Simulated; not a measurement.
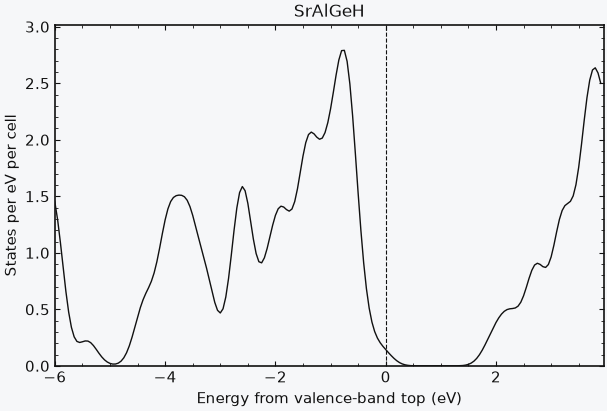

Describe the figure.

Density of states of SrAlGeH, space group P3m1 (No. 156), 4 atoms in the cell. Computed with an electronic-structure code: DFT, PBE0, plane waves, PAW, no spin polarisation, 6×6×4 k mesh. Energies are counted from the top of the valence band. The curve is built from the levels of the k mesh with Gaussians 0.4 eV wide, which also blur the band edges.

There is a gap; over the k points computed it is 1.85 eV (indirect; the smallest direct gap is 2.39 eV). Within the window shown, the tallest peak of the filled states lies 0.7 eV under the valence-band top, at about 2.8 states per eV and cell.

The PBE0 single point behind this (4 atoms in its input) took 88 s of wall time on 2 threads of Arm Neoverse V2. The host was shared, and the program was a development build.
